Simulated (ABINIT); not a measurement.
Run report: W, optical-spectrum calculation (part 1 of 2)

W (4 atoms in the cell), computed with Kohn-Sham DFT of a periodic cell, PBEsol, PseudoDojo NC SR PBEsol v0.4.1 standard, no spin polarisation (ABINIT 10.8.3).

The structure derives from a Materials Project entry.

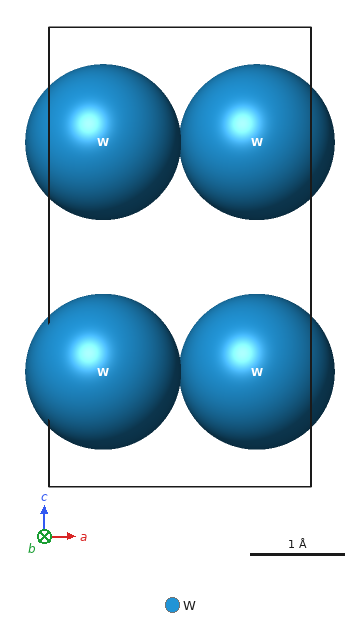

**Figure 1.** The structure (spheres-only view of the cell of the calculation, along the b axis). An atom can appear more than once, as a periodic image.

Summary

| quantity | value |
| --- | --- |
| outcome | converged |
| space group (tolerance 0.01 Å) | Pbcm (57) |
| electrons treated | 56 |
| free energy | −8251.9948 eV |
| Fermi energy | 17.833 eV |
| pressure | −10.22 GPa |
| largest force (length of the vector) | 0.183 eV/Å |
| hardware | 4 threads of Arm Neoverse V2, 24 GiB of memory available, shared host |
| wall time | 4.7 min (CPU time 18 min) |
| peak memory | 3.3 GiB |

Further notes kept with the run: Slow version without MPI-IO support. Processors send data to master. Points of doubt noted for this run: cutoff too low for stress; no intraband term. Spin–orbit coupling is left out, which matters for W. The cell is under a tension of 10.2 GPa at this level, so it is not at its volume of zero pressure.

Input
```
ndtset 3

pp_dirpath "./"
pseudos "W.upf"

acell 5.3094916828 9.1913822058 9.3044350712
rprim
     1.0000000000     0.0000000000     0.0000000000
     0.0000000000     1.0000000000     0.0000000000
     0.0000000000     0.0000000000     1.0000000000
ntypat 1
znucl 74
natom 4
typat 1 1 1 1
chkprim 0
chksymtnons 0
tolsym 1.0e-6
xred
   0.7931720000   0.9368430000            3/4
   0.2068280000   0.4368430000            3/4
   0.2068280000   0.0631570000            1/4
   0.7931720000   0.5631570000            1/4

ecut 31.0

ngkpt 12 8 8
nshiftk 1
shiftk 0.5 0.5 0.5
istwfk *1

ixc -116133

occopt 3
tsmear 0.2 eV

nstep 80

iomode 3
prteig 0
prtebands 0

nband1 34
tolvrs1 1.0e-12
prtden1 1
prtwf1 0
kptopt1 1

iscf2 -3
getden2 1
nband2 44
nbdbuf2 4
tolwfr2 1.0e-12
nstep2 120
prtden2 0
kptopt2 1

optdriver3 8
wfk_task3 "wfk_optics_fullbz"
getwfk3 2
nband3 40
kptopt3 1
prtevk3 1
inclvkb3 2
```

File optic.abi
```
&FILES
 ddkfile_1 = 'runo_DS3_1_EVK.nc',
 ddkfile_2 = 'runo_DS3_2_EVK.nc',
 ddkfile_3 = 'runo_DS3_3_EVK.nc',
 wfkfile = 'runo_DS3_WFK.nc'
/
&PARAMETERS
 broadening = 0.007350,
 domega = 0.002,
 maxomega = 0.8,
 scissor = 0.000000,
 tolerance = 0.002
/
&COMPUTATIONS
 num_lin_comp = 3,
 lin_comp = 11,22,33,
 num_nonlin_comp = 0
/
```

Launch command:
```bash
mpirun --bind-to none -np 4 abinit run.abi > log 2>&1
optic optic.abi > optic.log 2>&1
```

Output
```
.Version 10.8.3 of ABINIT
 DATASET    1 : space group Pb c m (# 57); Bravais oP (primitive ortho.)
================================================================================
 Values of the parameters that define the memory need for DATASET  1.
     intxc =       0    ionmov =       0      iscf =       7    lmnmax =       8
     lnmax =       8     mgfft =      48  mpssoang =       4    mqgrid =    3001
     natom =       4  nloc_mem =       1    nspden =       1   nspinor =       1
    nsppol =       1      nsym =       8    n1xccc =    2501    ntypat =       1
    occopt =       3   xclevel =       2
       mpw =        3764          nfft =       69120          nkpt =          96
================================================================================
================================================================================

 DATASET    2 : space group Pb c m (# 57); Bravais oP (primitive ortho.)
================================================================================
 Values of the parameters that define the memory need for DATASET  2.
     intxc =       0    ionmov =       0      iscf =      -3    lmnmax =       8
     lnmax =       8     mgfft =      48  mpssoang =       4    mqgrid =    3001
     natom =       4  nloc_mem =       1    nspden =       1   nspinor =       1
    nsppol =       1      nsym =       8    n1xccc =    2501    ntypat =       1
    occopt =       3   xclevel =       2
       mpw =        3764          nfft =       69120          nkpt =          96
================================================================================
================================================================================

 DATASET    3 : space group Pb c m (# 57); Bravais oP (primitive ortho.)
================================================================================
 Values of the parameters that define the memory need for DATASET  3.
     intxc =       0    ionmov =       0      iscf =       7    lmnmax =       8
     lnmax =       8     mgfft =      48  mpssoang =       4    mqgrid =    3001
     natom =       4  nloc_mem =       1    nspden =       1   nspinor =       1
    nsppol =       1      nsym =       8    n1xccc =    2501    ntypat =       1
    occopt =       3   xclevel =       2
       mpw =        3764          nfft =       69120          nkpt =          96
================================================================================
================================================================================

--------------------------------------------------------------------------------
------------- Echo of variables that govern the present computation ------------
--------------------------------------------------------------------------------
 -outvars: echo values of preprocessed input variables --------
            acell      5.3094916828E+00  9.1913822058E+00  9.3044350712E+00 Bohr
              amu      1.83850000E+02
          chkprim           0
      chksymtnons           0
             ecut      3.10000000E+01 Hartree
           getden1          0
           getden2          1
           getden3          0
           getwfk1          0
           getwfk2          0
           getwfk3          2
             iscf1          7
             iscf2         -3
             iscf3          7
              ixc     -116133
           jdtset        1    2    3
                       outvar_i_n : Printing only first  50 k-points.
         kptrlatt       12    0    0      0    8    0      0    0    8
          kptrlen      6.37139002E+01
            natom           4
            nband1         34
            nband2         44
            nband3         40
           nbdbuf1          0
           nbdbuf2          4
           nbdbuf3          0
           ndtset           3
            ngfft          30      48      48
             nkpt          96
            nstep1         80
            nstep2        120
            nstep3         80
             nsym           8
           ntypat           1
                       prtocc : prtvol=0, do not print more k-points.
                       prtocc : prtvol=0, do not print more k-points.
                       prtocc : prtvol=0, do not print more k-points.
           occopt           3
        optdriver1          0
        optdriver2          0
        optdriver3          8
           prtden1          1
           prtden2          0
           prtden3          1
        prtebands           0
           prteig           0
           prtevk1          0
           prtevk2          0
           prtevk3          1
            prtwf1          0
            prtwf2          1
            prtwf3          1
           shiftk      5.00000000E-01  5.00000000E-01  5.00000000E-01
          spgroup          57
           tolsym      1.00000000E-06
           tolvrs1     1.00000000E-12
           tolvrs2     0.00000000E+00
           tolvrs3     0.00000000E+00
           tolwfr1     0.00000000E+00
           tolwfr2     1.00000000E-12
           tolwfr3     0.00000000E+00
           tsmear      7.34986444E-03 Hartree
            typat      1  1  1  1
         wfk_task1          0
         wfk_task2          0
         wfk_task3          7
                       outvars : Printing only first  50 k-points.
           xangst      2.2285452264E+00  4.5566825593E+00  3.6927712475E+00
                       5.8111677175E-01  2.1247475610E+00  3.6927712475E+00
                       5.8111677175E-01  3.0718743738E-01  1.2309237492E+00
                       2.2285452264E+00  2.7391224357E+00  1.2309237492E+00
            xcart      4.2113401370E+00  8.6108820798E+00  6.9783263034E+00
                       1.0981515458E+00  4.0151909769E+00  6.9783263034E+00
                       1.0981515458E+00  5.8050012597E-01  2.3261087678E+00
                       4.2113401370E+00  5.1761912289E+00  2.3261087678E+00
             xred      7.9317200000E-01  9.3684300000E-01  7.5000000000E-01
                       2.0682800000E-01  4.3684300000E-01  7.5000000000E-01
                       2.0682800000E-01  6.3157000000E-02  2.5000000000E-01
                       7.9317200000E-01  5.6315700000E-01  2.5000000000E-01
            znucl       74.00000

================================================================================

 chkinp: Checking input parameters for consistency, jdtset=   1.

 chkinp: Checking input parameters for consistency, jdtset=   2.

 chkinp: Checking input parameters for consistency, jdtset=   3.

================================================================================
== DATASET  1 ==================================================================

--- !DatasetInfo
iteration_state: {dtset: 1, }
dimensions: {natom: 4, nkpt: 96, mband: 34, nsppol: 1, nspinor: 1, nspden: 1, mpw: 3764, }
cutoff_energies: {ecut:  31.0, pawecutdg:  -1.0, }
electrons: {nelect:   5.60000000E+01, charge:   0.00000000E+00, occopt:   3.00000000E+00, tsmear:   7.34986444E-03, }
meta: {optdriver: 0, ionmov: 0, optcell: 0, iscf: 7, paral_kgb: 0, }
...

 Real(R)+Recip(G) space primitive vectors, cartesian coordinates (Bohr,Bohr^-1):
 R(1)=  5.3094917  0.0000000  0.0000000  G(1)=  0.1883419  0.0000000  0.0000000
 R(2)=  0.0000000  9.1913822  0.0000000  G(2)=  0.0000000  0.1087976  0.0000000
 R(3)=  0.0000000  0.0000000  9.3044351  G(3)=  0.0000000  0.0000000  0.1074756
 Unit cell volume ucvol=  4.5407102E+02 bohr^3
 Angles (23,13,12)=  9.00000000E+01  9.00000000E+01  9.00000000E+01 degrees

 getcut: wavevector=  0.0000  0.0000  0.0000  ngfft=  30  48  48
         ecut(hartree)=     31.000   => boxcut(ratio)=   2.05828

--- Pseudopotential description ------------------------------------------------
- pspini: atom type   1  psp file is ./W.upf
  74.00000  14.00000  180301                  znucl, zion, pspdat
12 -116133 3 -1 1396                          pspcod,pspxc,lmax,lloc,mmax
     nproj     2     2     2     2

   2.57906211E+03                                ecore*ucvol(ha*bohr**3)
--------------------------------------------------------------------------------

================================================================================

--- !BeginCycle
iteration_state: {dtset: 1, }
solver: {iscf: 7, nstep: 80, nline: 4, wfoptalg: 0, }
tolerances: {tolvrs: 1.00E-12, }
...

     iter   Etot(hartree)      deltaE(h)  residm     vres2
 ETOT  1  -303.06970558093    -3.031E+02 1.899E-01 6.322E+01
 ETOT  2  -303.25360039688    -1.839E-01 3.542E-02 4.506E+00
 ETOT  3  -303.25518974813    -1.589E-03 1.053E-02 8.288E-03
 ETOT  4  -303.25521378300    -2.403E-05 8.559E-03 2.419E-04
 ETOT  5  -303.25521622248    -2.439E-06 4.566E-03 2.596E-05
 ETOT  6  -303.25521658839    -3.659E-07 3.091E-03 9.456E-08
 ETOT  7  -303.25521665868    -7.029E-08 2.604E-03 3.925E-08
 ETOT  8  -303.25521667684    -1.816E-08 1.719E-03 9.489E-11
 ETOT  9  -303.25521668319    -6.349E-09 1.373E-03 7.939E-12
 ETOT 10  -303.25521668605    -2.865E-09 1.386E-03 1.814E-12
 ETOT 11  -303.25521668767    -1.618E-09 1.505E-03 1.515E-13

 At SCF step   11       vres2   =  1.52E-13 < tolvrs=  1.00E-12 =>converged.

 Cartesian components of stress tensor (hartree/bohr^3)
  sigma(1 1)=  3.16753356E-04  sigma(3 2)=  0.00000000E+00
  sigma(2 2)=  3.42452304E-04  sigma(3 1)=  0.00000000E+00
  sigma(3 3)=  3.83378652E-04  sigma(2 1)=  0.00000000E+00

--- !ResultsGS
iteration_state: {dtset: 1, }
comment   : Summary of ground state results
lattice_vectors:
- [  5.3094917,   0.0000000,   0.0000000, ]
- [  0.0000000,   9.1913822,   0.0000000, ]
- [  0.0000000,   0.0000000,   9.3044351, ]
lattice_lengths: [   5.30949,    9.19138,    9.30444, ]
lattice_angles: [ 90.000,  90.000,  90.000, ] # degrees, (23, 13, 12)
lattice_volume:   4.5407102E+02
convergence: {deltae: -1.618E-09, res2:  1.515E-13, residm:  1.505E-03, diffor: null, }
etotal    :  -3.03255217E+02
entropy   :   0.00000000E+00
fermie    :   6.55354234E-01
cartesian_stress_tensor: # hartree/bohr^3
- [  3.16753356E-04,   0.00000000E+00,   0.00000000E+00, ]
- [  0.00000000E+00,   3.42452304E-04,   0.00000000E+00, ]
- [  0.00000000E+00,   0.00000000E+00,   3.83378652E-04, ]
pressure_GPa:  -1.0225E+01
xred      :
- [  7.9317E-01,   9.3684E-01,   7.5000E-01,  W]
- [  2.0683E-01,   4.3684E-01,   7.5000E-01,  W]
- [  2.0683E-01,   6.3157E-02,   2.5000E-01,  W]
- [  7.9317E-01,   5.6316E-01,   2.5000E-01,  W]
cartesian_forces: # hartree/bohr
- [ -3.54749768E-03,   3.17458691E-04,   2.54349963E-31, ]
- [  3.54749768E-03,   3.17458691E-04,  -8.47833210E-32, ]
- [  3.54749768E-03,  -3.17458691E-04,  -8.47833210E-32, ]
- [ -3.54749768E-03,  -3.17458691E-04,  -8.47833210E-32, ]
force_length_stats: {min:   3.56167374E-03, max:   3.56167374E-03, mean:   3.56167374E-03, }
...

 Integrated electronic density in atomic spheres:
```
